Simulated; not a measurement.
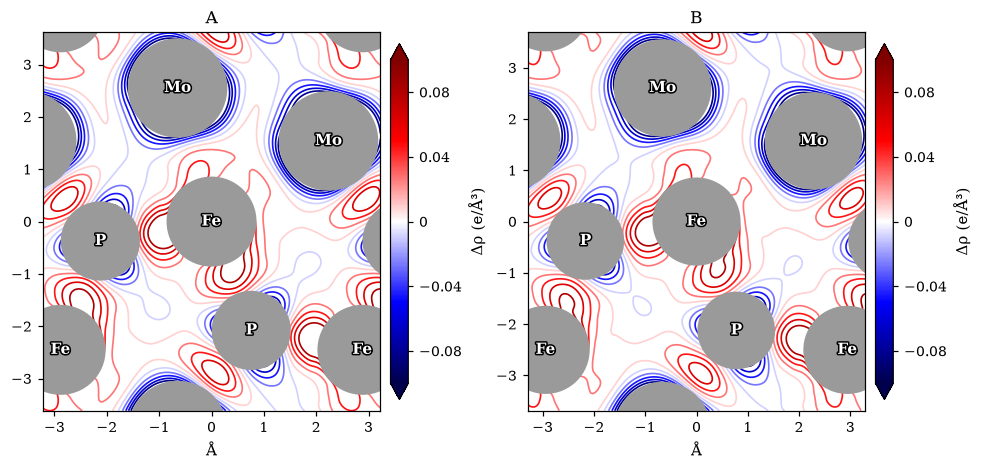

FeMoP: deformation density on the (010) plane of the conventional cell at two volumes, with the same fractional coordinates and one colour scale. Grey discs cover the cores. Panel A has 94 % of the volume of panel B.

Space group Pnma; computed without spin polarisation. The cell comes from a database of computed structures, not from a measurement.

The calculation used DFT LDA, scalar-relativistic, plane waves, PAW.

Q: How do bonds, bonding charge and pressure respond to this change of volume?

A: From B to A, Mo–P goes from 2.42 to 2.37 Å, and Δρ at its midpoint stays at +0.07 e/Å³.
The pressure is −8 GPa in B and 11 GPa in A.
Bader charges in B: Fe +0.01, Mo +0.72 and P −0.73 e; in A: Fe −0.03, Mo +0.73 and P −0.69 e.
The rearranged charge is 0.23 e an atom in B and 0.23 e in A.

Run times: 100 s (base cell) and 100 s (scaled cell), on 4 threads of Arm Neoverse N1, with other jobs on the host.
